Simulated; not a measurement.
Input

```
crystal:
  lattice:
    - [2.5953781628, 1.4984422809, 4.6400754811]
    - [-2.5953781628, 1.4984422809, 4.6400754811]
    - [0.0, -2.9968845619, 4.6400754811]
  atoms:
    - { symbol: Li, position: [0.7127351486, 0.7127351486, 0.7127351486] }
    - { symbol: Li, position: [0.2127351486, 0.2127351486, 0.2127351486] }
    - { symbol: Ta, position: [0.994722396, 0.994722396, 0.994722396] }
    - { symbol: Ta, position: [0.494722396, 0.494722396, 0.494722396] }
    - { symbol: O, position: [0.6323772306, 0.8762783046, 0.2682869002] }
    - { symbol: O, position: [0.8762783046, 0.2682869002, 0.6323772306] }
    - { symbol: O, position: [0.2682869002, 0.6323772306, 0.8762783046] }
    - { symbol: O, position: [0.1323772306, 0.7682869002, 0.3762783046] }
    - { symbol: O, position: [0.3762783046, 0.1323772306, 0.7682869002] }
    - { symbol: O, position: [0.7682869002, 0.3762783046, 0.1323772306] }
basis:
  ecutwfc: 420
kpoints:
  mp_grid: { grid: [6, 6, 6] }
  band_path:
    path:
      - [[0.0, 0.0, 0.0], [-0.5, -0.5, -0.5], [-0.5, -0.2361913, -0.7638087]]
      - [[-0.2361913, 0.2361913, -0.5], [0.0, 0.0, -0.5], [0.0, 0.0, 0.0], [0.0, 0.36809565, -0.36809565]]
      - [[-0.36809565, 0.0, -0.63190435], [-0.5, 0.0, -0.5], [0.0, 0.0, 0.0]]
    npoints: 14
hamiltonian:
  xc: pbe
scf:
  occupations: { method: gaussian, width: 0.02 }
  n_extra_bands: 25
output:
  forces: true
  stress: true
  eigenvalues: true
  populations: true
  dos: { projected: true, de: 0.02, nscf_kmesh: { grid: [9, 9, 9] } }
  bader: true
  write_density: true
  write_potential: true
  elf: true
  volumetric_format: npy
```

Command:

```sh
dft run input.yaml --threads 1 --pin off --max-ram 2560MiB --backend cpu --events-out ev --progress --plain --runs-dir out
```

Below, planes, directions and counts refer to the conventional cell (a = 5.19 Å, b = 5.19 Å, c = 13.92 Å, α = 90.00°, β = 90.00°, γ = 120.00°).

Space group R3c; a structure taken from a database or generated by program, which may or may not match a known phase.

These are results of DFT PBE, scalar-relativistic, plane waves, PAW, not measurements.

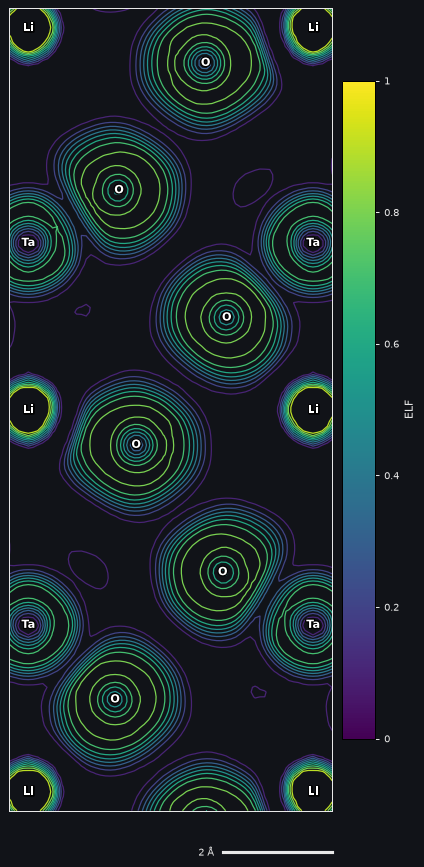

LiTaO3. Electron localisation function on the (100) plane of the conventional cell.

In a PAW calculation such maps are meaningful between the atoms, not at the nuclei.

**What does the map show?**

The section cuts through Li, Ta and O sites. Ta–O (1.92 Å): the ELF peaks at about 0.80 in the valence shell of O, 0.6 Å from its nucleus, and drops to about 0.25 between the two atoms (no localised pair shows between them). Li–O (2.07 Å): the ELF peaks at about 0.85 in the valence shell of O, 0.6 Å from its nucleus, and falls to about 0 next to Li: a closed-shell, largely ionic contact. Ta–O (2.09 Å): the ELF peaks at about 0.85 in the valence shell of O, 0.6 Å from its nucleus, and drops to about 0.20 between the two atoms (no shared electron pair shows on this line). Li–O (2.31 Å): the ELF peaks at about 0.85 in the valence shell of O, 0.6 Å from its nucleus, and is about 0.40 at the midpoint; an ionic contact with no shared pair. The features right at Li and Ta lie inside the PAW spheres, where the map follows smoothed inner orbitals and isn't to be read closely.

**Does the calculation make it a metal, or give it a gap?**

It is gapped, with a Kohn–Sham gap of 3.8 eV at the computed k-points, an upper bound to the gap of this method.

Time and hardware: the PBE single point behind this (10 atoms in its input) took 3.7 min (wall time) on one thread of Intel Xeon Platinum 8259CL (Skylake/Cascade Lake), with a peak memory of 0.68 GiB. The host was shared, so the time is rough. The program was a development build.
